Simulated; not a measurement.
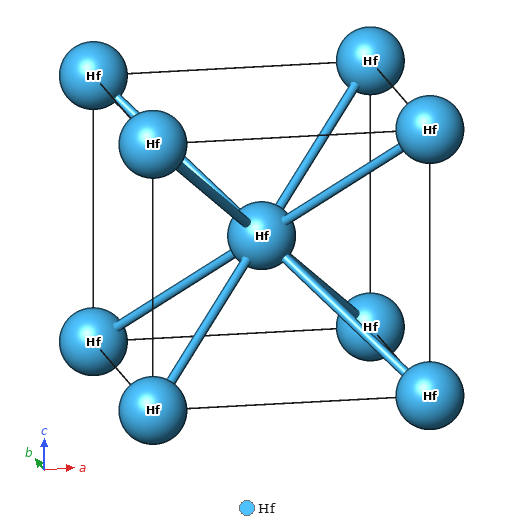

Structure drawing (ball-and-stick), viewed slightly off an axis. Atoms at the boundary of the conventional unit cell (the box) are drawn once for each face, edge or corner they touch.

Edges and angles: a = 3.61 Å, b = 3.61 Å, c = 3.50 Å, α = 90.00°, β = 90.00°, γ = 90.00°.

Contacts drawn as bonds: Hf–Hf up to 3.47 Å (cut-off distances).

How many atoms make up the cell?

Answer. 2 (hafnium), counting shared atoms by their share.

Which Bravais lattice does it have?

Answer. Body-centred tetragonal.

Which space group does it belong to?

Answer. I4/mmm (No. 139), with Hf on 2a.

The starting point was a structure as deposited in the Crystallography Open Database. The cell was then strained or its atoms displaced on purpose. It was the input of a calculation with the program.

Run time: the r2SCAN single point behind this needed 32 s of wall time on one thread of Arm Neoverse V1, with a peak memory of 0.51 GiB. The host was shared, so the time is rough. The program was a development build.
